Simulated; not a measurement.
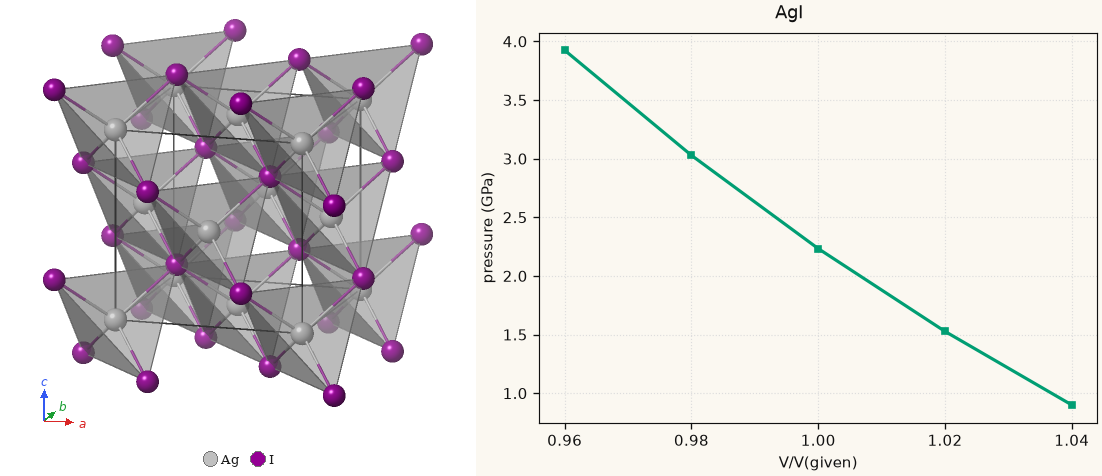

The plot gives the computed pressure against V/V(given) for AgI, space group F-43m (No. 216). The conventional cell is drawn beside the plot.

Starting cell:
```
Ag I
1.0
     0.00000    3.23650    3.23650
     3.23650    0.00000    3.23650
     3.23650    3.23650    0.00000
Ag I
1 1
Direct
  0.00000 0.00000 0.00000
  0.75000 0.75000 0.75000
```

How it was computed, with an electronic-structure code: periodic Kohn-Sham DFT of a crystal at fixed atoms, scaled to the stated factor times the given cell; pressure positive in compression. Level: PBE.

method frozen-core PAW; relativity scalar; k mesh 7×7×7; occupations Fermi–Dirac; smearing width 0.01 eV; wave cutoff 420 eV; PAW set soft_2.

V(given) is 33.90 Å³/atom.

Read off the course of the pressure.

Answer. It falls from 3.925 GPa at V/V(given) 0.96 to 0.901 GPa at 1.04.

Note: no spin-orbit coupling on heavy atoms; the volumes run don't bracket the minimum of the energy, so any equilibrium value is extrapolated.

Cost: 5 timed runs behind this (inputs of 2 atoms) took 5.2 to 30 s of wall time each (median 6 s), on one thread of Intel Xeon Platinum 8259CL (Skylake/Cascade Lake). The hosts were shared, and the program was a development build.
